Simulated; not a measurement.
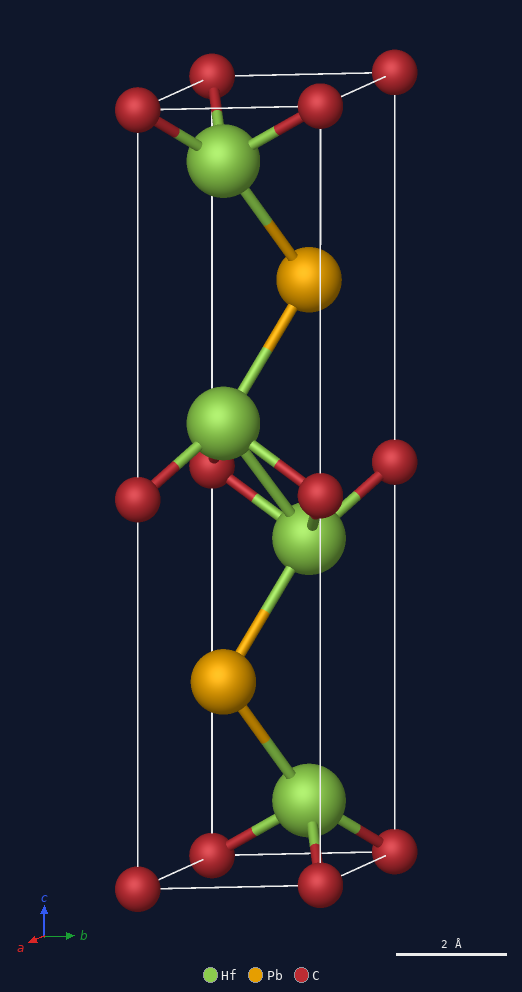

Crystal structure, ball-and-stick style, seen slightly off an axis. Lines trace the edges of the conventional unit cell.

Lattice: a = 3.37 Å, b = 3.37 Å, c = 14.57 Å, α = 90.00°, β = 90.00°, γ = 120.00°.

Counted as bonded: C–Hf up to 2.87 Å, Hf–Hf up to 3.22 Å, Hf–Pb up to 3.60 Å (cut-off distances).

Which compound is drawn?

Answer. Hf₂PbC. The cell holds 4 Hf, 2 Pb, 2 C, counting shared atoms by their share.

State the space group and its number.

Answer. P6_3/mmc (No. 194), with Hf on 4f, Pb on 2d and C on 2a.

How far does the bonding extend?

Answer. The bonds build a three-dimensional framework.

The starting point was a structure listed in the Materials Project. Earlier steps of the study, as a rule a relaxation of our own, may have changed the cell and positions, so they can lie some per cent off the listed ones. It was the input of a calculation with the program.

Time and hardware: the PBE single point behind this (8 atoms in its input) took 11 s (wall time) on one thread of Arm Neoverse V1, with a peak memory of 0.47 GiB. The host was shared, so the time is rough. The program was a development build.
